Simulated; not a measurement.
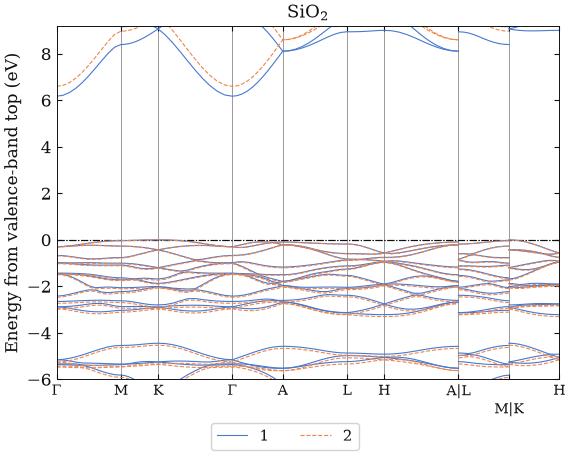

Band structures of SiO$_{2}$, space group P3_221, 9 atoms in the cell (a = 4.917 Å, c = 5.432 Å (hexagonal axes)), by two methods on the same cell. Each is counted from its own valence-band top.

Question: Which curve is which? The methods: r2SCAN, RPBE.

Answer: 1 is RPBE; 2 is r2SCAN. RPBE gives a gap of 6.17 eV along the path and r2SCAN gives a gap of 6.60 eV along the path.

Settings. RPBE: built-in PAW, no spin polarisation, no spin-orbit coupling, 6×6×5 k mesh, 420 eV cutoff, Fermi-Dirac smearing of 0.05 eV. r2SCAN: built-in PAW, no spin polarisation, no spin-orbit coupling, 6×6×5 k mesh, 500 eV cutoff, Fermi-Dirac smearing of 0.05 eV.

Bands are joined in order of energy. The cell is at 0 GPa in r2SCAN and 9 GPa in RPBE. The PAW data sets were made with another functional. LDA, GGA and most meta-GGA functionals understate gaps.

Wall time of the runs with 9 atoms in the input: RPBE band structure, 15 s on 4 threads of Arm Neoverse V1; r2SCAN band structure, 52 s on 4 threads of Arm Neoverse N1. This isn't a like-for-like benchmark. The hosts were shared, and the program was a development build.
